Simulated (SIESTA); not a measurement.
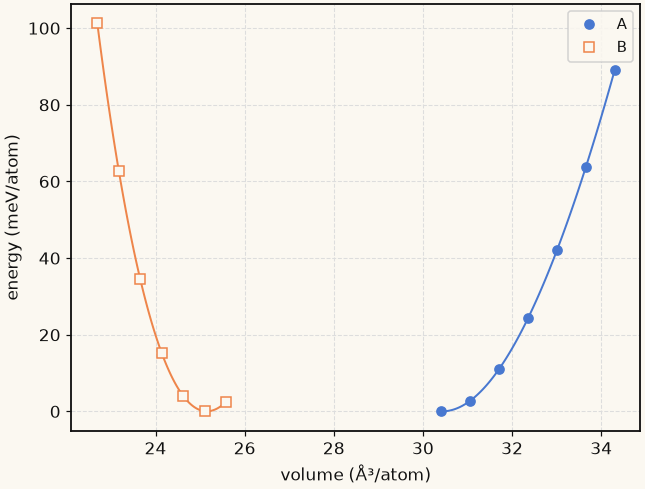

The figure compares two calculations of the energy against volume, each curve from its own zero. The first is for Te₂Pt, space group P-3m1 (No. 164).

The cell holds 3 atoms.

Computed with SIESTA 5.4.2: DFT in numerical atomic orbitals with pseudopotentials, no spin polarisation; energies at scaled volumes of the given cell, shape and fractions fixed, counted from the fit's minimum, third-order Birch-Murnaghan fit. Level: LDA.

- k mesh: 8×8×5
- occupations: Fermi–Dirac
- smearing width: 0.05 eV
- potentials: PseudoDojo 0.4 standard, converted to PSML, two zetas on semicore shells
- program settings: basis DZP, mesh cutoff 800 Ry

In the second, Pt is replaced by Hf on all its sites, which gives HfTe₂ in the same structure.

Question: Which of A and B is the second calculation, and what did the change do?

Answer: A. The equilibrium volume rises from 25.15 to 30.43 Å³/atom (+21 %) and the bulk modulus falls from 110 to 71 GPa (−35 %).

For Te₂Pt, limits of the calculation: mulliken charges of long orbitals; short basis over semicore shells; spin-orbit coupling left out, heavy elements; shape and atomic fractions are frozen while scaling, which makes layered, chain and framework solids too stiff.

For HfTe₂, limits of the calculation: the fit and the printed pressures don't fully agree, or the minimum lies near the end of the range; mulliken charges of long orbitals; short basis over semicore shells; shape and atomic fractions are frozen while scaling, which makes layered, chain and framework solids too stiff.

V0 and the bulk modulus come from third-order Birch–Murnaghan fits.

Of two timed runs behind this (LDA equation of state; inputs of 3 atoms), the shorter took 6.6 min of wall time and the longer 10 min, on one thread of Arm Neoverse V1 or Intel Xeon Platinum 8259CL (Skylake/Cascade Lake). The hosts were shared with other jobs, which can slow a run.
